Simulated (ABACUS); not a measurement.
## Sc: geometry relaxation (part 2 of 3)

Sc (P6₃/mmc, 2 atoms in the cell); Kohn-Sham DFT of a periodic cell, LDA, PseudoDojo NC SR 0.4.1 LDA stringent, no spin polarisation (ABACUS 3.10.1); cutoff 1074.85 eV, 7×7×4 k-mesh, fermi-dirac of 0.05 eV. The structure derives from an entry of the Crystallography Open Database.

Geometry of the input (Å; fractional positions):
```
3.3090  0.0000  0.0000
-1.6545  2.8657  0.0000
0.0000  0.0000  5.2733
Sc 0.6667  0.3333  0.7500
Sc 0.3333  0.6667  0.2500
```

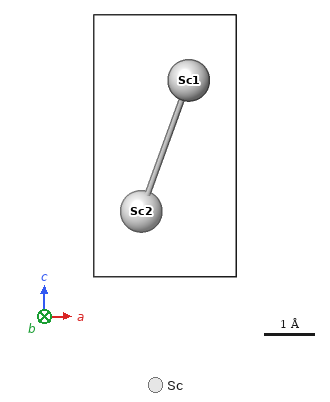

Fig. 1: The structure as given in the input (ball-and-stick view of the cell of the calculation, along the b axis; atoms are numbered from 1 in the order of the input).

The program's output, continued:
```
----------------------------------------------------------
     Energy           Rydberg                 eV
----------------------------------------------------------
 E_KohnSham     -193.4372050882      -2631.8481943936
 E_KS(sigma->0) -193.4361097742      -2631.8332918829
 E_Harris       -193.4376881800      -2631.8547671951
 E_band         -25.2084987485       -342.9792210055
 E_one_elec     -77.4108015672       -1053.2279880608
 E_Hartree      42.3999009768        576.8802479201
 E_xc           -31.9485507956       -434.6823336632
 E_Ewald        -126.4755630743      -1720.7883155683
 E_entropy(-TS) -0.0021906279        -0.0298050213
 E_descf        0.0000000000         0.0000000000
 E_exx          0.0000000000         0.0000000000
 E_Fermi        0.6476500556         8.8117310666
----------------------------------------------------------

 charge density convergence is achieved
 final etot is -2631.8481944 eV
 EFERMI = 8.8117310666 eV

 STATE ENERGY(eV) AND OCCUPATIONS    NSPIN == 1
[... levels at 6 further k points ...]

------------------------------------------------------------------------------------------
 TOTAL-FORCE (eV/Angstrom)
------------------------------------------------------------------------------------------
                       Sc1         0.0000000000         0.0000000000         0.0000000000
                       Sc2         0.0000000000         0.0000000000         0.0000000000
------------------------------------------------------------------------------------------

----------------------------------------------------------------
 TOTAL-STRESS (KBAR)
----------------------------------------------------------------
       -46.5191881211         0.0000000000         0.0000000000
         0.0000000000       -46.5191881218        -0.0000000000
         0.0000000000         0.0000000000       -70.1361383892
----------------------------------------------------------------
 TOTAL-PRESSURE: -54.391505 KBAR

 Largest gradient in force is 0.000000 eV/A.
 Threshold is 0.010000 eV/A.

 Largest gradient in stress is 70.136138 kbar.
 Threshold is 0.500000 kbar.

 Relaxation is not converged yet!
DIRECT COORDINATES
    atom                   x                   y                   z     mag                  vx                  vy                  vz
taud_Sc1            0.6666666667        0.3333333333        0.7500000000  0.0000        0.0000000000        0.0000000000        0.0000000000
taud_Sc2            0.3333333333        0.6666666667        0.2500000000  0.0000        0.0000000000        0.0000000000        0.0000000000

                          Volume (Bohr^3) = 296.243274
                             Volume (A^3) = 43.898672

 Lattice vectors: (Cartesian coordinate: in unit of a_0)
            +3.188894           -0.000000           +0.000000
            -1.594447           +2.761663           -0.000000
            +0.000000           +0.000000           +4.984724
 Reciprocal vectors: (Cartesian coordinate: in unit of 2 pi/a_0)
            +0.313588           +0.181050           -0.000000
            +0.000000           +0.362101           -0.000000
            +0.000000           +0.000000           +0.200613

 -------------------------------------------
 STEP OF RELAXATION : 2
 -------------------------------------------

[... set-up of the moved cell ...]

 PW ALGORITHM --------------- ION=   2  ELEC=   1--------------------------------
 Notice: Threshold on eigenvalues was too large.
 hsover_error=0.220000 > DRHO=0.000879
 Origin diag ethr = 0.010000
 New diag ethr = 0.000004

 Density error is 0.000213238289
                          Error Threshold = 0.000003993288
----------------------------------------------------------
     Energy           Rydberg                 eV
----------------------------------------------------------
 E_KohnSham     -193.4437133577      -2631.9367439439
 E_Harris       -193.3150736431      -2630.1865108361
 E_Fermi        0.7592066467         10.3295363541
----------------------------------------------------------

[... 2 further cycles ...]
 PW ALGORITHM --------------- ION=   2  ELEC=   4--------------------------------

 Density error is 0.000000008968
                          Error Threshold = 0.000000004574
----------------------------------------------------------
     Energy           Rydberg                 eV
----------------------------------------------------------
 E_KohnSham     -193.4437706205      -2631.9375230437
 E_KS(sigma->0) -193.4428822295      -2631.9254358636
 E_Harris       -193.4431464655      -2631.9290309789
 E_band         -22.3724957705       -304.3934209597
 E_one_elec     -68.9678845527       -938.3562089232
 E_Hartree      39.7112444589        540.2991993122
 E_xc           -32.1229486425       -437.0551380988
 E_Ewald        -132.0624051022      -1796.8012009737
 E_entropy(-TS) -0.0017767821        -0.0241743602
 E_descf        0.0000000000         0.0000000000
 E_exx          0.0000000000         0.0000000000
 E_Fermi        0.7604768670         10.3468185882
----------------------------------------------------------

 charge density convergence is achieved
 final etot is -2631.93752304375 eV
 EFERMI = 10.34681858824 eV

 STATE ENERGY(eV) AND OCCUPATIONS    NSPIN == 1
[... levels at 6 further k points ...]

------------------------------------------------------------------------------------------
 TOTAL-FORCE (eV/Angstrom)
------------------------------------------------------------------------------------------
                       Sc1         0.0000000000         0.0000000000         0.0000000000
                       Sc2         0.0000000000         0.0000000000         0.0000000000
------------------------------------------------------------------------------------------

----------------------------------------------------------------
 TOTAL-STRESS (KBAR)
----------------------------------------------------------------
        22.1358284408        -0.0000000000         0.0000000000
         0.0000000000        22.1358284412         0.0000000000
         0.0000000000         0.0000000000         9.6439200250
----------------------------------------------------------------
 TOTAL-PRESSURE: 17.971859 KBAR

 Largest gradient in force is 0.000000 eV/A.
 Threshold is 0.010000 eV/A.

 Largest gradient in stress is 22.135828 kbar.
 Threshold is 0.500000 kbar.

 Relaxation is not converged yet!
DIRECT COORDINATES
    atom                   x                   y                   z     mag                  vx                  vy                  vz
taud_Sc1            0.6666666667        0.3333333333        0.7500000000  0.0000        0.0000000000        0.0000000000        0.0000000000
taud_Sc2            0.3333333333        0.6666666667        0.2500000000  0.0000        0.0000000000        0.0000000000        0.0000000000

                          Volume (Bohr^3) = 303.681572
                             Volume (A^3) = 45.000912

 Lattice vectors: (Cartesian coordinate: in unit of a_0)
            +3.211348           -0.000000           +0.000000
            -1.605674           +2.781109           -0.000000
            +0.000000           +0.000000           +5.038675
 Reciprocal vectors: (Cartesian coordinate: in unit of 2 pi/a_0)
            +0.311396           +0.179784           -0.000000
            +0.000000           +0.359569           -0.000000
            +0.000000           +0.000000           +0.198465

 -------------------------------------------
 STEP OF RELAXATION : 3
 -------------------------------------------

[... set-up of the moved cell ...]

 PW ALGORITHM --------------- ION=   3  ELEC=   1--------------------------------
 Notice: Threshold on eigenvalues was too large.
 hsover_error=0.220000 > DRHO=0.000286
 Origin diag ethr = 0.010000
 New diag ethr = 0.000001

 Density error is 0.000284202607
                          Error Threshold = 0.000001300259
----------------------------------------------------------
     Energy           Rydberg                 eV
----------------------------------------------------------
 E_KohnSham     -193.4441262185      -2631.9423612022
 E_Harris       -193.5928455648      -2633.9657917151
 E_Fermi        0.7394068283         10.0601460044
----------------------------------------------------------

[... 3 further cycles ...]
 PW ALGORITHM --------------- ION=   3  ELEC=   5--------------------------------

 Density error is 0.000000001041
                          Error Threshold = 0.000000000056
----------------------------------------------------------
     Energy           Rydberg                 eV
----------------------------------------------------------
 E_KohnSham     -193.4441884357      -2631.9432077112
 E_KS(sigma->0) -193.4432808491      -2631.9308593620
 E_Harris       -193.4438825220      -2631.9390455419
 E_band         -22.9336809117       -312.0287365130
 E_one_elec     -70.5944468331       -960.4867240879
 E_Hartree      40.2208207731        547.2323407516
 E_xc           -32.0879390378       -436.5788079909
 E_Ewald        -130.9808081648      -1782.0853196856
 E_entropy(-TS) -0.0018151732        -0.0246966984
 E_descf        0.0000000000         0.0000000000
 E_exx          0.0000000000         0.0000000000
 E_Fermi        0.7378787925         10.0393560113
----------------------------------------------------------

 charge density convergence is achieved
 final etot is -2631.94320771125 eV
 EFERMI = 10.03935601125 eV

 STATE ENERGY(eV) AND OCCUPATIONS    NSPIN == 1
[... levels at 6 further k points ...]

------------------------------------------------------------------------------------------
 TOTAL-FORCE (eV/Angstrom)
------------------------------------------------------------------------------------------
                       Sc1         0.0000000000         0.0000000000         0.0000000000
                       Sc2         0.0000000000         0.0000000000         0.0000000000
------------------------------------------------------------------------------------------

----------------------------------------------------------------
 TOTAL-STRESS (KBAR)
----------------------------------------------------------------
         6.5417070058         0.0000000000         0.0000000000
         0.0000000000         6.5417070059        -0.0000000000
        -0.0000000000         0.0000000000        -8.3802285852
----------------------------------------------------------------
 TOTAL-PRESSURE: 1.567728 KBAR

 Largest gradient in force is 0.000000 eV/A.
 Threshold is 0.010000 eV/A.

 Largest gradient in stress is 8.380229 kbar.
 Threshold is 0.500000 kbar.

 Relaxation is not converged yet!
DIRECT COORDINATES
    atom                   x                   y                   z     mag                  vx                  vy                  vz
taud_Sc1            0.6666666667        0.3333333333        0.7500000000  0.0000        0.0000000000        0.0000000000        0.0000000000
taud_Sc2            0.3333333333        0.6666666667        0.2500000000  0.0000        0.0000000000        0.0000000000        0.0000000000

                          Volume (Bohr^3) = 304.052718
                             Volume (A^3) = 45.055910

 Lattice vectors: (Cartesian coordinate: in unit of a_0)
            +3.223789           -0.000000           -0.000000
            -1.611895           +2.791883           -0.000000
            -0.000000           -0.000000           +5.005972
 Reciprocal vectors: (Cartesian coordinate: in unit of 2 pi/a_0)
            +0.310194           +0.179091           +0.000000
            +0.000000           +0.358181           +0.000000
            +0.000000           +0.000000           +0.199761

 -------------------------------------------
 STEP OF RELAXATION : 4
 -------------------------------------------

[... set-up of the moved cell ...]

 PW ALGORITHM --------------- ION=   4  ELEC=   1--------------------------------
 Notice: Threshold on eigenvalues was too large.
 hsover_error=0.220000 > DRHO=0.000013
 Origin diag ethr = 0.010000
 New diag ethr = 0.000000

 Density error is 0.000009181089
                          Error Threshold = 0.000000056951
----------------------------------------------------------
     Energy           Rydberg                 eV
----------------------------------------------------------
 E_KohnSham     -193.4443376559      -2631.9452379556
 E_Harris       -193.4223050762      -2631.6454693306
 E_Fermi        0.7361301179         10.0155640730
----------------------------------------------------------

[... 2 further cycles ...]
 PW ALGORITHM --------------- ION=   4  ELEC=   4--------------------------------

 Density error is 0.000000001015
                          Error Threshold = 0.000000000221
----------------------------------------------------------
     Energy           Rydberg                 eV
----------------------------------------------------------
 E_KohnSham     -193.4443394201      -2631.9452619592
 E_KS(sigma->0) -193.4434413066      -2631.9330424982
 E_Harris       -193.4443077509      -2631.9448310776
 E_band         -22.9643895872       -312.4465494783
 E_one_elec     -70.7042738219       -961.9809969297
 E_Hartree      40.2593151685        547.7560838701
 E_xc           -32.0865534420       -436.5599559927
 E_Ewald        -130.9110310978      -1781.1359539848
 E_entropy(-TS) -0.0017962270        -0.0244389221
 E_descf        0.0000000000         0.0000000000
 E_exx          0.0000000000         0.0000000000
 E_Fermi        0.7363593173         10.0186824909
----------------------------------------------------------

 charge density convergence is achieved
 final etot is -2631.94526195920 eV
 EFERMI = 10.01868249087 eV

 STATE ENERGY(eV) AND OCCUPATIONS    NSPIN == 1
[... levels at 6 further k points ...]
```

Run time: the LDA cell relaxation behind this (2 atoms in its input) took 24 s of wall time on 4 MPI ranks of Intel Xeon Platinum 8488C (Sapphire Rapids). Launch command: `OMP_NUM_THREADS=1 mpirun -np 4 abacus > log`. The host was shared with other jobs, which can slow a run.
